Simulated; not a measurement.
# Run report: Mo, single-point calculation

- system: Mo (1 atom in the cell)
- method: DFT, revPBE, plane waves, PAW, Ueff = 4 eV on Mo d, no spin polarisation

The structure derives from an entry of the Crystallography Open Database. Figures and captions count atoms from 1; the log counts them from 0 in places.

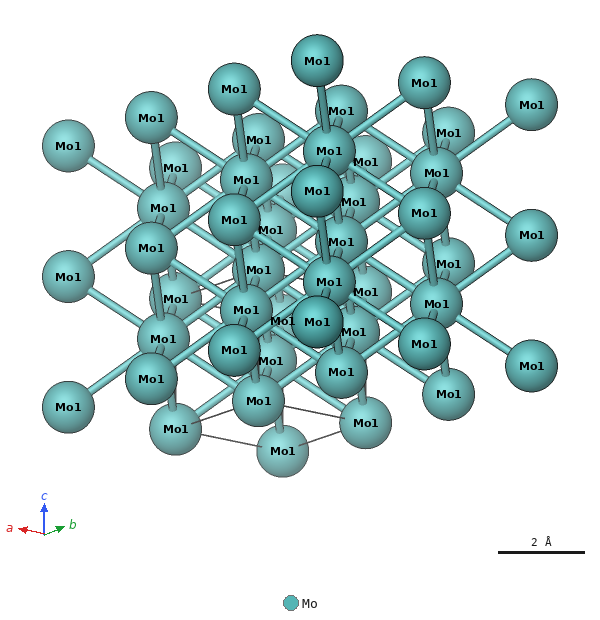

The structure (ball-and-stick view of the cell 2 times as large as that of the calculation, set on its symmetry axes, repeated 2 × 3 × 2, seen at an oblique angle; atoms are numbered from 1 in the order of the input).

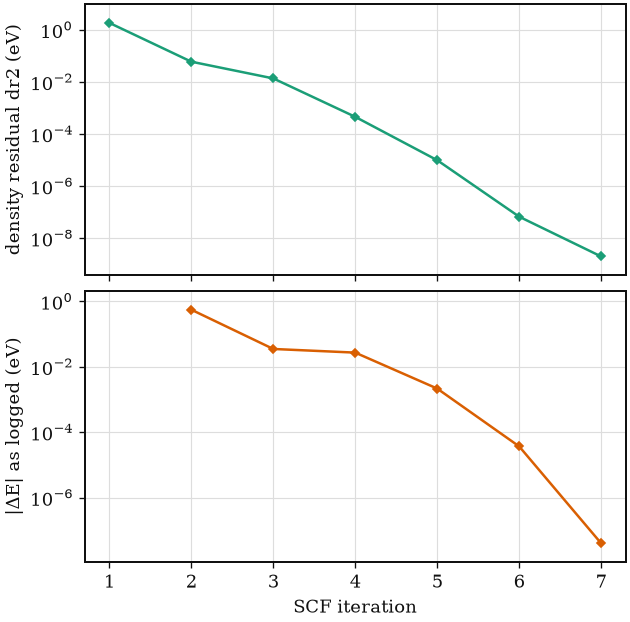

Convergence of the self-consistent field: density residual dr2 and size of the energy change against the SCF iteration. The residual falls at every step.

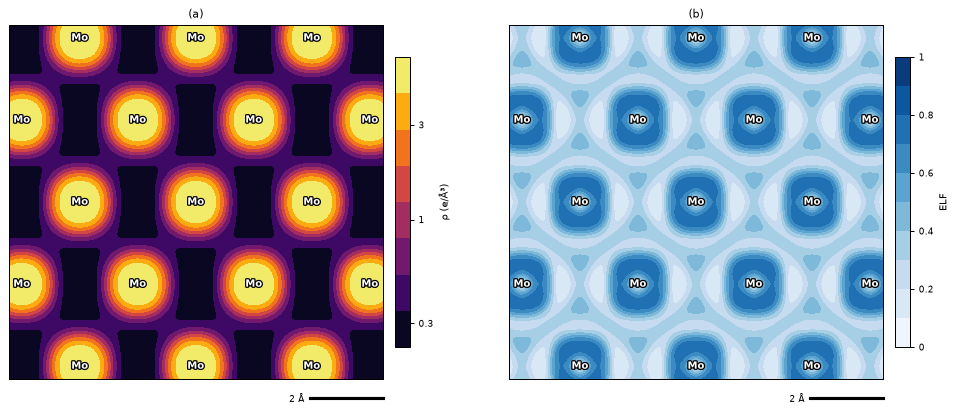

(a) valence charge density (pseudo); (b) electron localisation function on the (011) plane of the conventional cell. The plane passes through Mo nuclei. Mo–Mo (2.75 Å): ρ is about 0.37 e/Å³ halfway; the ELF is about 0.35 at the midpoint (no localised pair between them). Away from the nuclei the density in this plane falls to 0.23 e/Å³ at its lowest. The strong features right at Mo lie inside the PAW spheres (semicore, d or f shells) and say nothing about bonding. In a PAW calculation such maps are meaningful between the atoms, not at the nuclei.

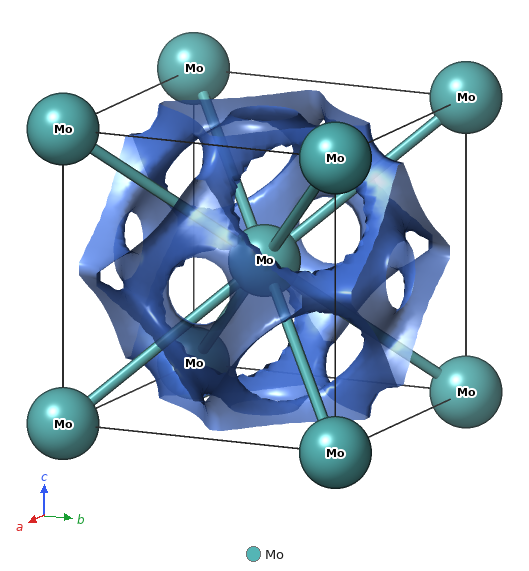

Isosurface of the ELF at 0.4 (blue), seen at an oblique angle. Core shells and regions of very low density are left out. Sticks mark near contacts. The outline is the cell set on symmetry axes. Values along some short contacts: Mo–Mo (2.75 Å): the ELF is about 0.35 at the midpoint (no shared electron pair).

The input that produced these results follows, with the program's output.

## Input file
```yaml
crystal:
  lattice:
    - [-1.58932724, 1.58932724, 1.58932724]
    - [1.58932724, -1.58932724, 1.58932724]
    - [1.58932724, 1.58932724, -1.58932724]
  atoms:
    - { symbol: Mo, position: [0.0, 0.0, 0.0] }
  symmetry: { tolerance: 0.0003 }
kpoints:
  mp_grid: { grid: [8, 8, 8], shift: [0, 0, 0] }
magnetization:
  spin_polarized: false
scf:
  occupations: { method: fermi_dirac, width: 0.0238 }
hamiltonian:
  pseudopotentials: { kind: paw }
  xc: revpbe
  hubbard: { sites: [{ species: Mo, l: d, u_eff: 4.0 }], double_counting: amf }
basis:
  ecutwfc: 500
output:
  forces: true
  stress: true
  eigenvalues: true
  write_density: true
  write_potential: true
  elf: true
  volumetric_format: npy
```

Command:
```bash
dft run input.yaml --threads 1 --pin off --max-ram 2560MiB --backend cpu --events-out ev --progress --plain --runs-dir out
```

## Log
```
Mo: projections on atomic orbitals take those of the free atom [Ar 3d10] 4s2 4p6 4d5 5s1, of charge +0.00 (hamiltonian.pseudopotentials.projection_atoms); the dataset's partial waves leave at most 6.0e-6 of an orbital's norm unspanned inside its sphere
Engine: dft, aarch64-unknown-linux-gnu
Pseudopotentials: kind: paw
Pseudopotential: Mo, paw, valence charge 14, recommended cutoff 420 eV (normal), Mo.paw
Functional definition: revPBE
  parameter kappa = 1.245
  parameter beta = 0.06672455060314922
  exchange = pbe_x(kappa = kappa, mu = beta*pi^2/3)
  correlation = pbe_c(beta = beta)
Crystal: 1 atoms, lattice volume = 16.058 Å³
Basis set: ecut = 500 eV, 381 PW (Γ), exchange–correlation on 48×48×48 points (8 copies of the dense FFT grid, shifted against one another)
Bands: 11, of which v1, the nominal top of the filled ones, is band 7 counted from 1 (6 counted from 0)
Symmetry: 48 space group operations
Space group: Im-3m (ITA 229), of the structure as read, at distance tolerance 7.6e-4 Å
k-points: 29 of 512
Non-local potential: Mo, projectors of the file, l = 0: 3, l = 1: 2, l = 2: 2, l = 3: 1
PAW form: soft (Blöchl's): semilocal exchange-correlation on the pseudo side does not see the compensation charge
PAW frozen core: Mo, regenerated for the run's functional, and the local potential with it (the file was generated under x = pbe(κ = 0.804, μ = 0.2195149727645171), c = pbe(β = 0.06672455060314922))
PAW one-centre angular grid: Mo, 590 points (default); XC on 64 Gauss nodes
Initial density: superposition of atomic densities (chi_scale 0.1, normalization cell)
Initial wavefunctions: pseudopotential atomic-orbital guess
Functional: x = revpbe(κ = 1.245, μ = 0.2195149727645171), c = pbe(β = 0.06672455060314922)
SCF iter   1: F=—  HF=-4961.622944 eV  |F-HF|=—  |Δ(HF+E_count)|=         —  Δρ=1.07e-1  dr2=1.86e0  ethr=3.10e-3  ⟨swp⟩=5.2  Hψ=1844  notcnv=0
preconditioner: auto → none  [insulator: Δε(μ)=0.464 eV  Ē_g=8.413 eV  σ=0.024 eV  W_gap=1.00  n_scr=0 (ndim 8)  ℏωp=22.7 eV  f_vac=0.000  D(μ)=0.00/eV (n_scr^D=0)  ε∞_Penn≈8.3]
SCF iter   2: F=—  HF=-4961.062394 eV  |F-HF|=—  |Δ(HF+E_count)|=   5.61e-1  Δρ=3.37e-2  dr2=6.01e-2  ethr=3.10e-3  ⟨swp⟩=2.2  Hψ=849  notcnv=0  defer=4
SCF iter   3: F=—  HF=-4961.097698 eV  |F-HF|=—  |Δ(HF+E_count)|=   3.53e-2  Δρ=1.65e-2  dr2=1.37e-2  ethr=4.29e-4  ⟨swp⟩=1.2  Hψ=349  notcnv=0  defer=4
SCF iter   4: F=—  HF=-4961.125001 eV  |F-HF|=—  |Δ(HF+E_count)|=   2.73e-2  Δρ=2.86e-3  dr2=4.59e-4  ethr=9.78e-5  ⟨swp⟩=2.0  Hψ=456  notcnv=0  defer=4
SCF iter   5: F=—  HF=-4961.127174 eV  |F-HF|=—  |Δ(HF+E_count)|=   2.17e-3  Δρ=4.64e-4  dr2=9.93e-6  ethr=3.28e-6  ⟨swp⟩=2.3  Hψ=528  notcnv=0  defer=4
SCF iter   6: F=—  HF=-4961.127211 eV  |F-HF|=—  |Δ(HF+E_count)|=   3.70e-5  Δρ=3.41e-5  dr2=6.74e-8  ethr=7.14e-10  ⟨swp⟩=8.0  Hψ=2279  notcnv=0
SCF iter   7: F=-4961.127211 eV  HF=-4961.127211 eV  |F-HF|=9.75e-10  |Δ(HF+E_count)|=   4.02e-8  Δρ=3.55e-6  dr2=2.00e-9  ethr=4.81e-10  ⟨swp⟩=4.9  Hψ=1670  notcnv=0
SCF 1 converged in 7 iterations: F = -4961.127211 eV  dr2 = 2.00e-9
  greatest PAW one-centre occupation: 0.998 electrons in one spin orbital (limit 2), on the Mo atom at site 0 (counted from 0), in its partial waves of l = 0
SCF converged after 7 iterations
Free energy (F): -4961.127211 eV
Harris-Foulkes:  -4961.127211 eV  (|F-HF|=9.75e-10)
Internal energy: -4961.124470 eV  (E = F + TS)
E sigma→0 (E₀):  -4961.125841 eV
Entropy (-TS):   -0.002741 eV (-2.741 meV/atom)
Fermi energy:    20.479530 eV
--- Per-component energies (eV) ---
  E_band       = -63.402676
  E_kinetic    = 439.993910
  E_local      = -802.101159  (includes V_loc(G=0)·N_el)
  E_nonlocal   = 141.564537
  E_hartree    = 264.715144
  E_xc         = -183.464427
  E_vxc        = -228.749085  (∫ρ·V_xc dr)
  E_hubbard    = -0.232709  (on-site DFT+U / exact-exchange correction)
  E_vhub       = -0.465409  (the Hubbard potential's part of the band-sum identity)
  E_paw        = -3205.894660  (= ΣΔE_a)
  E_vpaw       = -143.074450  (= ΣTr[D̂ρ^β])
  E_aug_tail   = 0.000004  (compensation charges beyond the density's cutoff)
  E_ewald      = -1615.639522
  E_core_change = -0.065588  (= ΣΔE_core)
  E_smearing   = -0.002741  (= −TS)
  E_closure    = 0.000000  (closes the sum)
  Σ components = -4961.127211   (vs F -4961.127211, Δ=0.00e0)
DFT+U double counting: amf (around mean field; hamiltonian.hubbard.double_counting)
--- Forces (eV/Å), atoms counted from 1 ---
  atom   1  Mo    -0.00000000    -0.00000000    -0.00000000
  max |Σ_I F_I| component: 6.98e-32 eV/Å
--- Stress (GPa, compression-positive) ---
        3.061270      -0.000000       0.000000
       -0.000000       3.061270       0.000000
        0.000000       0.000000       3.061270
  P = ⅓ Tr σ = 3.0613 GPa (30.613 kbar)
--- Band table (eV; the first three rows and the last of 29) ---
  k-point 0: bands = ["-40.8019", "-14.1177", "-14.1177", "-14.1177", "13.3758", "18.8411", "18.8411", "18.8411", "22.6466", "22.6466", "35.1528"]
  k-point 1: bands = ["-40.7680", "-14.3169", "-14.1801", "-14.1190", "14.0134", "18.4933", "18.7798", "19.4585", "22.2106", "22.6640", "35.5382"]
  k-point 2: bands = ["-40.6875", "-14.7803", "-14.3274", "-14.1223", "15.2758", "17.7547", "18.8601", "21.1694", "21.9502", "22.7983", "35.0891"]
  k-point 28: bands = ["-40.3982", "-15.0045", "-15.0045", "-15.0045", "15.8067", "15.8067", "23.9668", "23.9668", "23.9668", "29.3573", "29.3573"]
Occupation matrices written to [file]
```

## File rho_z.tsv
```
# z_ang	rho[e/angstrom^3]
# format = dft-planar-average/11
# lattice	-1.589327240	1.589327240	1.589327240
# lattice	1.589327240	-1.589327240	1.589327240
# lattice	1.589327240	1.589327240	-1.589327240
# sites	1
# site	42	0.000000000	0.000000000	0.000000000
0.000000	1.579964e0
0.114700	1.554703e0
0.229400	1.478171e0
0.344099	1.351248e0
0.458799	1.181922e0
0.573499	9.878379e-1
0.688199	7.934635e-1
0.802899	6.221224e-1
0.917599	4.887537e-1
1.032298	3.977708e-1
1.146998	3.440276e-1
1.261698	3.172532e-1
1.376398	3.092295e-1
1.491098	3.172532e-1
1.605797	3.440276e-1
1.720497	3.977708e-1
1.835197	4.887537e-1
1.949897	6.221224e-1
2.064597	7.934635e-1
2.179296	9.878379e-1
2.293996	1.181922e0
2.408696	1.351248e0
2.523396	1.478171e0
2.638096	1.554703e0
```

## File v_z.tsv
```
# z_ang	v_es[eV]	v_tot[eV]
# format = dft-planar-average/11
# xc	revpbe
# density_cutoff_ev	2000
# datasets	Mo=:simpson_from_first_knot:soft:shift=242755
# lattice	-1.589327240	1.589327240	1.589327240
# lattice	1.589327240	-1.589327240	1.589327240
# lattice	1.589327240	1.589327240	-1.589327240
# sites	1
# site	42	0.000000000	0.000000000	0.000000000
0.000000	-2.689555e0	-1.808332e1
0.114700	-2.325730e0	-1.765172e1
0.229400	-1.256610e0	-1.637599e1
0.344099	4.524491e-1	-1.431896e1
0.458799	2.696123e0	-1.159513e1
0.573499	5.330659e0	-8.373363e0
0.688199	8.174229e0	-4.879034e0
0.802899	1.101137e1	-1.387764e0
0.917599	1.361068e1	1.805413e0
1.032298	1.576053e1	4.434299e0
1.146998	1.731413e1	6.315183e0
1.261698	1.822170e1	7.395953e0
1.376398	1.851459e1	7.739502e0
1.491098	1.822170e1	7.395953e0
1.605797	1.731413e1	6.315183e0
1.720497	1.576053e1	4.434299e0
1.835197	1.361068e1	1.805413e0
1.949897	1.101137e1	-1.387764e0
2.064597	8.174229e0	-4.879034e0
2.179296	5.330659e0	-8.373363e0
2.293996	2.696123e0	-1.159513e1
2.408696	4.524491e-1	-1.431896e1
2.523396	-1.256610e0	-1.637599e1
2.638096	-2.325730e0	-1.765172e1
```

## Results in brief

```tsv
quantity	value
outcome	converged
space group (tolerance 0.01 Å)	Im-3m (229)
electrons treated	14
free energy	−4961.1272 eV
Fermi energy	20.480 eV
pressure	3.06 GPa
largest force (length of the vector)	under 0.001 eV/Å
hardware	1 thread of Arm Neoverse V1, 24 GiB of memory available, shared host
wall time	1.5 s
peak memory	0.25 GiB
```

## Remarks

Settings noted for this run: hamiltonian.hubbard set to {"sites": [{"species": "Mo", "l": "d", "u_eff": 4.0}], "double_counting": "amf"}; hamiltonian.xc set to revpbe (from r2scan).
